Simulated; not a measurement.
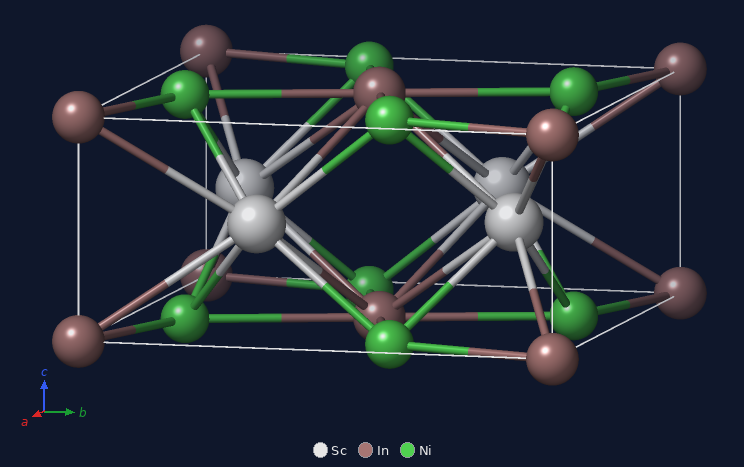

The structure above is drawn in ball-and-stick style and viewed slightly off an axis. One simulation cell is framed, with atoms on its boundary repeated.

This input was run:
```yaml
crystal:
  lattice:
    - [7.2064405331, 0.0, 0.0]
    - [0.0, 7.2064405331, 0.0]
    - [0.0, 0.0, 3.3241122756]
  atoms:
    - { symbol: Sc, position: [0.1700857779, 0.6700857779, 0.5] }
    - { symbol: Sc, position: [0.3299142221, 0.1700857779, 0.5] }
    - { symbol: Sc, position: [0.6700857779, 0.8299142221, 0.5] }
    - { symbol: Sc, position: [0.8299142221, 0.3299142221, 0.5] }
    - { symbol: In, position: [0.0, 0.0, 0.0] }
    - { symbol: In, position: [0.5, 0.5, 0.0] }
    - { symbol: Ni, position: [0.3768845727, 0.8768845727, 0.0] }
    - { symbol: Ni, position: [0.1231154273, 0.3768845727, 0.0] }
    - { symbol: Ni, position: [0.8768845727, 0.6231154273, 0.0] }
    - { symbol: Ni, position: [0.6231154273, 0.1231154273, 0.0] }
basis:
  ecutwfc: 420
kpoints:
  mp_grid: { grid: [6, 6, 12] }
  band_path:
    path:
      - [[0.0, 0.0, 0.0], [0.0, 0.5, 0.0], [0.5, 0.5, 0.0], [0.0, 0.0, 0.0], [0.0, 0.0, 0.5], [0.0, 0.5, 0.5], [0.5, 0.5, 0.5], [0.0, 0.0, 0.5]]
      - [[0.0, 0.5, 0.0], [0.0, 0.5, 0.5]]
      - [[0.5, 0.5, 0.0], [0.5, 0.5, 0.5]]
    npoints: 14
hamiltonian:
  xc: pbe
scf:
  occupations: { method: gaussian, width: 0.1 }
  n_extra_bands: 25
output:
  forces: true
  stress: true
  eigenvalues: true
  populations: true
  dos: { projected: true, de: 0.02, nscf_kmesh: { grid: [8, 8, 15] } }
  bader: true
  write_density: true
  write_potential: true
  elf: true
  volumetric_format: npy
```
Run as:
```sh
dft run input.yaml --threads 4 --pin off --max-ram 8192MiB --backend cpu --events-out ev --progress --plain --runs-dir out
```

Electronic-structure method: DFT PBE, scalar-relativistic, plane waves, PAW. Parameters: a basis cut at 420 eV, k-point mesh 6×6×12, Gaussian smearing of 0.1 eV, no spin polarisation (a spin-restricted run, not always the ground state).

Question: How charged are the atoms, by the Bader scheme?

Answer: Sc +1.41 e; In -0.53 e; Ni -1.14 e.

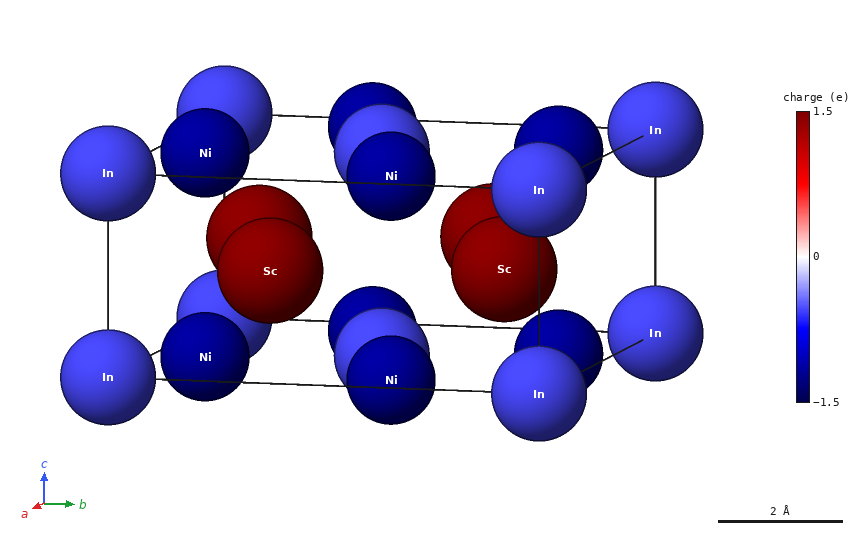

The atoms coloured by those charges.

Origin of the cell: a structure listed in the Materials Project. Earlier steps of the study may have refined or changed the cell and positions. It went into a calculation with the program.

The PBE single point behind this (10 atoms in its input) needed 73 s on 4 threads of AMD EPYC 7R43 (Zen 3), with a peak memory of 1.7 GiB. The host was shared, and the program was a development build.
